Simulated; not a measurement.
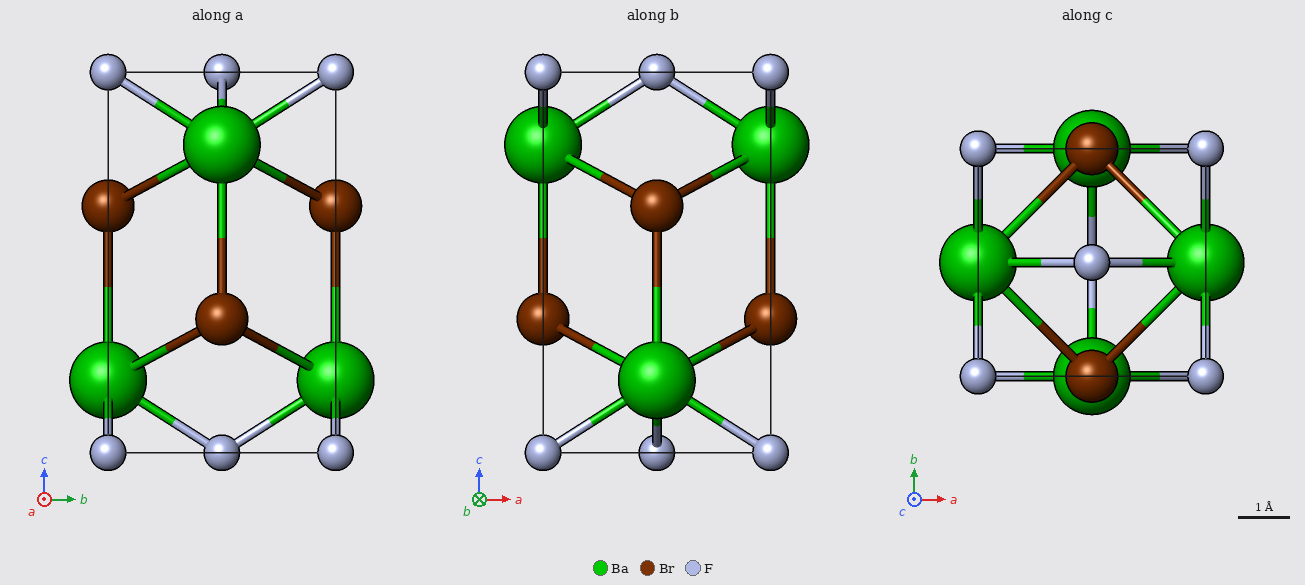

Crystal structure, ball-and-stick style, seen along the a axis, along the b axis and along the c axis. The outline marks the conventional unit cell.

Cell dimensions are a = 4.542 Å, b = 4.542 Å, c = 7.596 Å, α = 90.00°, β = 90.00°, γ = 90.00°.

Connected in the drawing: Ba–Br up to 4.33 Å, Ba–F up to 3.39 Å (cut-off distances).

The composition is BaBrF.

### Which of the 230 space groups is it?

P4/nmm (No. 129), with Ba on 2c, Br on 2c and F on 2a.

### Structure type?

PbFCl type.

### What extended units do the bonds make?

The bonds build a three-dimensional framework.

Its origin is a structure as deposited in the Crystallography Open Database. Earlier steps of the study may have refined or changed the cell and positions. It was run through an electronic-structure code as a DFT input.

Run time: the run behind this (6 atoms in its input) needed 3.2 min of wall time on one thread (processor not recorded). The program was a development build.
